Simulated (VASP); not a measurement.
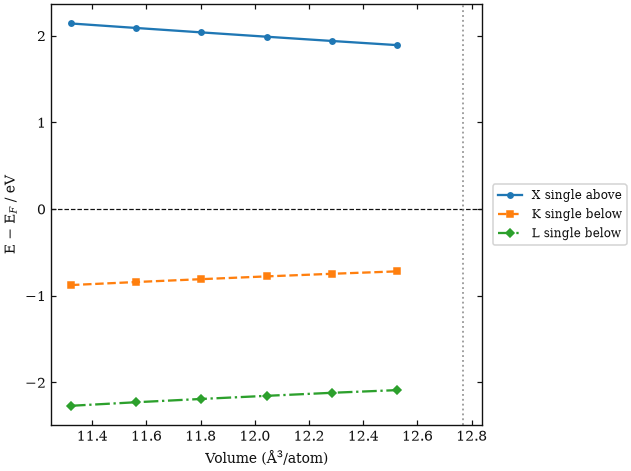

Levels at named k points against volume, from the Fermi level of each run. Each is named by its point, its degeneracy (spin aside) and its side of the Fermi level at the middle volume, where it is the nearest level on that side. One run is left out (dotted line).

System: Cu$_{3}$Al, space group Fm-3m, 4 atoms in the primitive cell. The cell is scaled at fixed shape and fractional positions; at the middle volume, cubic a = 5.776 Å. Computed with VASP: PBEsol, VASP PAW PBE potentials, release 64 (Cu, Al), no spin polarisation, no spin-orbit coupling, 8×8×8 k mesh, 520 eV cutoff, Fermi-Dirac smearing of 0.05 eV.

```csv
volume,X single above (eV),K single below (eV),L single below (eV)
11.32 Å³/atom,2.14,−0.88,−2.27
11.56 Å³/atom,2.09,−0.84,−2.23
11.80 Å³/atom,2.04,−0.81,−2.19
12.04 Å³/atom,1.99,−0.78,−2.15
12.28 Å³/atom,1.94,−0.75,−2.12
12.53 Å³/atom,1.89,−0.72,−2.09
```

Estimate the levels at 12.77 Å³/atom.

Fits against the logarithm of the volume give +1.84 eV for X single above, −0.69 eV for K single below and −2.05 eV for L single below. The run gives +1.84, −0.69 and −2.06 eV; the largest miss is under 0.01 eV.

Does any of these levels cross the Fermi level?

No: each stays on its side over the whole range; the nearest approach is 0.69 eV.

The PAW data sets were made with another functional. The cell comes from a database of computed structures, and whether it is the stable form of this composition wasn't checked. The Fermi level is that of this mesh and smearing. The pressure runs from 11 to −8 GPa along the series.

Wall-clock times with 4 atoms in the input: PBEsol single point, 38 s; PBEsol equation of state (6 runs), 38 to 44 s each. They ran on one MPI rank of Intel Xeon Platinum 8488C (Sapphire Rapids). Launch command: `mpirun -np 1 vasp_std > vasp.out`. This isn't a like-for-like benchmark. The hosts were shared with other jobs.
